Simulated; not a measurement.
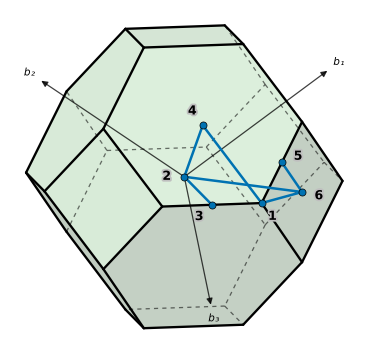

Crystal: InP, the geometry relaxed with DFT PBE, scalar-relativistic, plane waves, PAW. The first Brillouin zone of a face-centred cubic lattice (cF; extended symbol cF2) is drawn with its special points numbered. The drawing is computed from the coordinates (standard cell, symmetry found to 0.002 Å).

a = 5.960 Å, b = 5.960 Å, c = 5.960 Å, α = 90.00°, β = 90.00°, γ = 90.00°.

Labels and path follow the convention of Hinuma et al. (2017), as computed by seekpath; the arrows show the directions of the reciprocal primitive vectors b₁, b₂, b₃, in which coordinates are given.

Q: Give the label and coordinates of each numbered point.

A:
```tsv
no.	label	coordinates
1	W	(1/2, 1/4, 3/4)
2	Γ	(0, 0, 0)
3	K	(3/8, 3/8, 3/4)
4	L	(1/2, 1/2, 1/2)
5	U	(5/8, 1/4, 5/8)
6	X	(1/2, 0, 1/2)
```

Cost: a run of the PBE cell relaxation behind this (2 atoms in its input) needed 4.3 s on 4 threads of Arm Neoverse V1, with a peak memory of 0.38 GiB. The host was shared with other jobs. The program was a development build.
